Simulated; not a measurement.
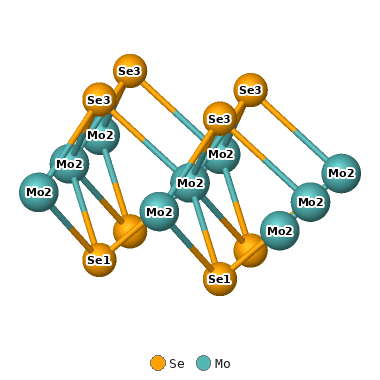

The system is a two-dimensional sheet of MoSe₂ (3 atoms in the cell); the picture shows the reference structure. The lattice constant and the thickness of a sheet are varied, nothing relaxed. The first coordinate is: lattice constant a of the sheet (both vectors scaled alike); the second: thickness: height of Se3 above Se1, all heights scaled alike. The grid has 7 × 7 points. Points are written as (first, second). All energies are given in meV/atom relative to the lowest grid point. Computed with an electronic-structure code, DFT PBE+D3(BJ), scalar-relativistic, plane waves, PAW. Settings: cutoff 420 eV, k-mesh 9×9×1, gaussian smearing 0.02 eV, no spin polarisation.

Its coordinates:

```yaml
crystal:
  lattice:
    - [3.28200, 0.00000, 0.00000]
    - [-1.64100, 2.84230, 0.00000]
    - [0.00000, 0.00000, 32.68329]
  atoms:
    - { symbol: Se, position: [0.33333, 0.66667, 0.44874] }
    - { symbol: Mo, position: [0.00000, 0.00000, 0.49999] }
    - { symbol: Se, position: [0.33333, 0.66667, 0.55124] }
```

Range: lattice constant a of the sheet (both vectors scaled alike) from 3.151 to 3.413 Å; thickness: height of Se3 above Se1, all heights scaled alike from 3.176 to 3.524 Å.

### Predict the map.

The lowest grid point is at (3.282 Å, 3.350 Å). No other kind of well shows on this grid. The highest grid point, (3.151 Å, 3.176 Å), lies 165 meV/atom above the lowest. Round the minimum the valley is somewhat tilted: raising the first coordinate shifts the best value of the second coordinate downwards (coupling k₁₂/√(k₁₁k₂₂) about 0.5).

| second ↓, first → | 3.151 | 3.195 | 3.238 | 3.282 | 3.326 | 3.370 | 3.413 |
| --- | --- | --- | --- | --- | --- | --- | --- |
| 3.524 | 55 | 36 | 31 | 38 | 57 | 85 | 121 |
| 3.466 | 48 | 24 | 14 | 18 | 32 | 57 | 91 |
| 3.408 | 50 | 20 | 6 | 4 | 15 | 36 | 67 |
| 3.350 | 61 | 26 | 6 | 0 | 6 | 23 | 50 |
| 3.292 | 84 | 42 | 17 | 5 | 6 | 19 | 41 |
| 3.234 | 118 | 69 | 37 | 19 | 15 | 23 | 41 |
| 3.176 | 165 | 108 | 69 | 45 | 35 | 37 | 50 |

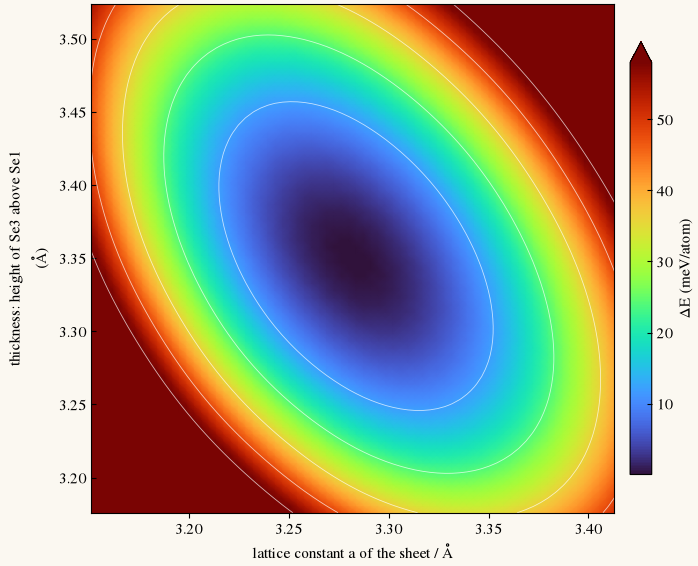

In the figure: a smooth colour map with a few white contour lines, one colour for all values above the top of the scale. Between grid points the surface is interpolated.

Each point was launched as `dft run input.yaml --threads 2 --pin off --max-ram 6144MiB --backend cpu --events-out ev --progress --plain --runs-dir out`. Time for the 49 points that were run: 9.3 min on 2 threads of Arm Neoverse N1, with other jobs on the host.

PAW datasets: the set soft_1.
